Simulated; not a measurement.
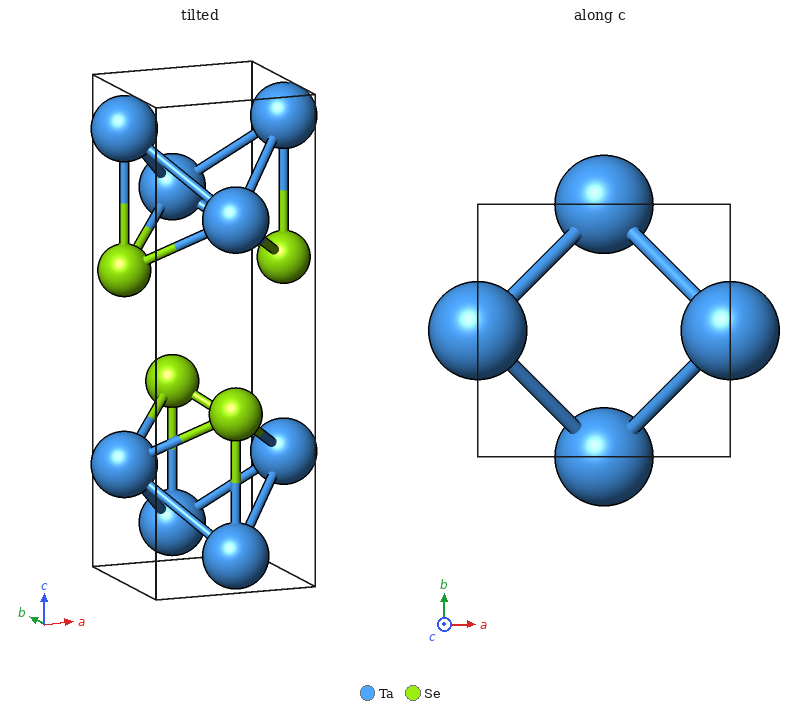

Crystal structure, ball-and-stick style, seen slightly off an axis and along the c axis. The lines enclose the conventional unit cell; boundary atoms appear with their images. Cell: a = 3.36 Å, b = 3.36 Å, c = 9.85 Å, α = 90.00°, β = 90.00°, γ = 90.00°.

Provenance: a structure as deposited in the Crystallography Open Database. Earlier steps of the study, as a rule a relaxation of our own, may have changed the cell and positions, so they can lie some per cent off the listed ones. It was run through an electronic-structure code as a DFT input.

> Summary of the structure:

The formula is Ta₂Se. Space group P4/nmm (No. 129), lattice primitive tetragonal. The cell has 6 atoms, namely 4 Ta, 2 Se. Taking every contact within bonding distance, one finds Ta 8 to 9 (mean 8.5) and Se 5. Not all metal-metal contacts are counted.

Theory: DFT PBEsol, scalar-relativistic, plane waves, PAW. Numerical settings: 420 eV cutoff, a 10×10×4 grid in reciprocal space, Gaussian smearing of 0.1 eV, no spin polarisation.

> Is it conducting or gapped at this level?

A metal: bands cross the Fermi level.

> What charge does Bader's analysis assign to each element?

Ta +0.24 to +0.64 e; Se -0.88 e.

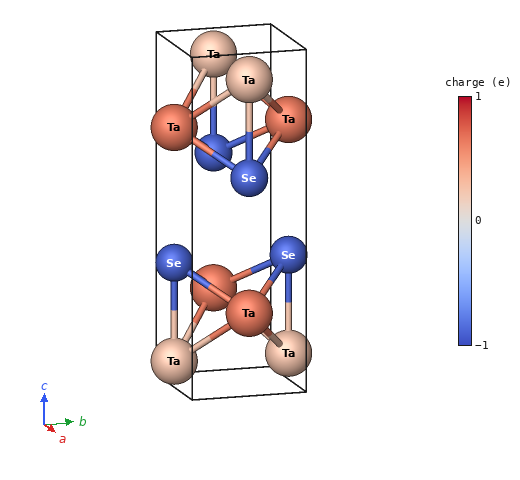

The atoms coloured by those charges. The run's cell of 6 atoms is drawn.

> Can this geometry be taken as optimised?

Yes. All forces vanish to within 0.01 eV/Å. The pressure is 0.0 GPa, close to zero.

A run of the PBEsol single point behind this (6 atoms in its input) took 75 s of wall time on 2 threads of Arm Neoverse V2, with a peak memory of 0.77 GiB. The command was `dft run input.yaml --threads 2 --pin off --max-ram 5120MiB --backend cpu --events-out ev --progress --plain --runs-dir out`. The host was shared with other jobs. The program was a development build.
